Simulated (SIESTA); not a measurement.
**Energy of CdS along an even scaling of the cell**

System: CdS (4 atoms in the cell).
Method: Kohn-Sham DFT of a periodic cell, PBE, PseudoDojo 0.4 standard, converted to PSML, no spin polarisation (SIESTA 5.4.2).

The 7 runs differ only in the geometry, by an even scaling of the cell at fixed fractional positions. The structure derives from an entry of the Crystallography Open Database.

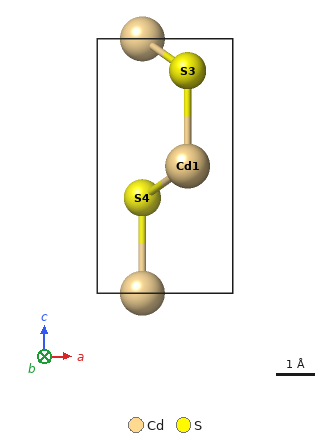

Figure 1. The structure of run 4 (ball-and-stick view of the cell of the calculation, along the b axis; atoms are numbered from 1 in the order of the input).

### Input of run 4
```
SystemName                      Greenockite
SystemLabel                     CdS
NumberOfSpecies                 2
NumberOfAtoms                   4
%block ChemicalSpeciesLabel
  1  48 Cd
  2  16 S
%endblock ChemicalSpeciesLabel

LatticeConstant                 1.0 Ang
%block LatticeVectors
     4.1500000000     0.0000000000     0.0000000000
    -2.0750000000     3.5940054257     0.0000000000
     0.0000000000     0.0000000000     6.7370000000
%endblock LatticeVectors
AtomicCoordinatesFormat         Fractional
%block AtomicCoordinatesAndAtomicSpecies
     0.6666666667     0.3333333333     0.5000000000  1  Cd
     0.3333333333     0.6666666667     0.0000000000  1  Cd
     0.6666666667     0.3333333333     0.8750000000  2  S
     0.3333333333     0.6666666667     0.3750000000  2  S
%endblock AtomicCoordinatesAndAtomicSpecies

%block kgrid.MonkhorstPack
    7   0   0  0.0
    0   7   0  0.0
    0   0   4  0.0
%endblock kgrid.MonkhorstPack
XC.Functional                   GGA
XC.Authors                      PBE
PAO.BasisSize                   TZDP
PAO.EnergyShift                 0.01 Ry
Mesh.Cutoff                     800 Ry
OccupationFunction              FD
ElectronicTemperature           0.05 eV
MaxSCFIterations                120
SCF.MustConverge                false
SCF.Mixer.Method                Pulay
SCF.Mixer.Weight                0.25
SCF.Mixer.History               8
SCF.DM.Tolerance                5.0e-05
SCF.H.Tolerance                 1.0e-03 eV
WriteForces                     true
Charge.Mulliken                 end
%block PAO.PolarizationScheme
  Cd non-perturbative
  S non-perturbative
%endblock PAO.PolarizationScheme
```

Command:
```bash
siesta CdS.fdf > CdS.out 2>&1
```

Run 5 differs from it as follows:
```diff
-     4.1500000000     0.0000000000     0.0000000000
-    -2.0750000000     3.5940054257     0.0000000000
-     0.0000000000     0.0000000000     6.7370000000
+     4.1774842447     0.0000000000     0.0000000000
+    -2.0887421223     3.6178074798     0.0000000000
+     0.0000000000     0.0000000000     6.7816171943
```

### Results, with one run withheld

| run | volume per atom (Å³) | free energy per atom, from the lowest run given (meV) | pressure (GPa) | gap on the mesh (eV) |
| --- | --- | --- | --- | --- |
| 1 | 23.614 | 15.79 | 4.19 | 1.54 |
| 2 | 24.116 | 5.53 | 2.43 | 1.48 |
| 3 | 24.618 | 0.48 | 0.83 | 1.41 |
| 4 | 25.121 | 0.00 | −0.50 | 1.35 |
| 5 | 25.623 | ? | ? | ? |
| 6 | 26.126 | 10.80 | −2.83 | 1.24 |
| 7 | 26.628 | 21.11 | −3.74 | 1.19 |

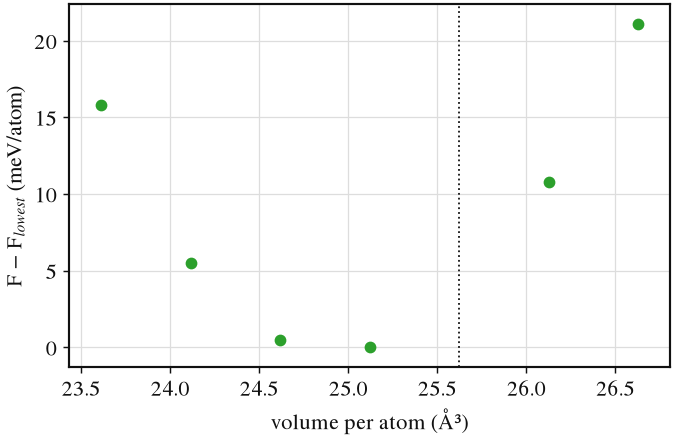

Figure 2. Free energy per atom of the runs given; the dotted line marks run 5.

Fit the runs given and predict run 5.

A cubic polynomial in V^(−2/3) (the Birch–Murnaghan form), fitted to the 6 runs given, misses them by at most 0.01 meV per atom. With x = V^(−2/3) − 0.11696 Å⁻², it reads F = −0.26792 − 425.7 x + 8.549e+05 x² + 4.4821e+06 x³ (meV per atom). At run 5 it gives 3.61 meV per atom, and the run itself gives 3.55. The slope of the fit gives a pressure −dF/dV of −1.74 GPa there, and the run prints −1.74 GPa. The fit has its minimum at 24.921 Å³ per atom, where V d²F/dV² gives 67.4 GPa. Cell shape and fractional positions are held, so this is the stiffness under even scaling; the relaxed bulk modulus wasn't computed. The gap on the mesh goes, without turning, from 1.54 eV in run 1 to 1.19 eV in run 7; run 5 has 1.30 eV. These are gaps of this functional on this mesh, which can miss the band edges; they aren't the measured gap.

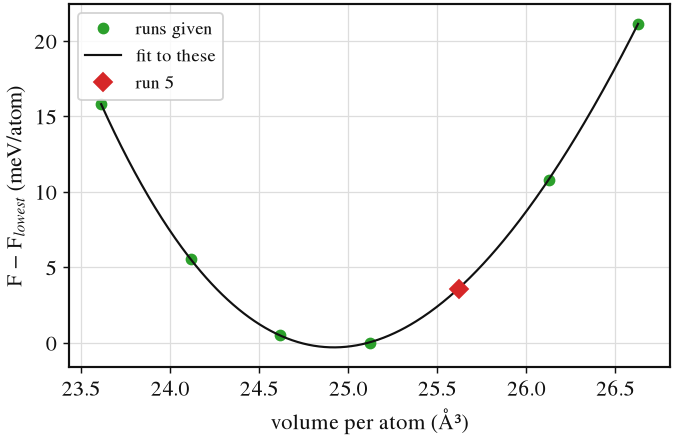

Figure 3. The fit and the withheld run.

### Some lines of the output (run 5)
```
[...]
outcell: Cell volume (Ang**3)        :    102.4928
stepf: Fermi-Dirac step function
siesta: Etot    =    -10135.397754
siesta: FreeEng =    -10135.397754
        iscf     Eharris(eV)        E_KS(eV)     FreeEng(eV)     dDmax    Ef(eV) dHmax(eV)
siesta: E_KS(eV) =           -10142.5954
siesta: E_KS - E_eggbox =    -10142.5954
siesta: Etot    =    -10142.595389
siesta: FreeEng =    -10142.595389
siesta:         Fermi =      -3.709885
siesta: Cell volume =        102.492844 Ang**3
    Orbital volume contribution        =           2.870592 eV
```

Notes: With a small basis of atomic orbitals these values can differ much from converged plane-wave results.

Time and hardware: 7 timed runs behind this (PBE single point; inputs of 4 atoms) needed 36 to 40 s of wall time each (median 38 s), on one thread of Arm Neoverse V2. The hosts were shared with other jobs.
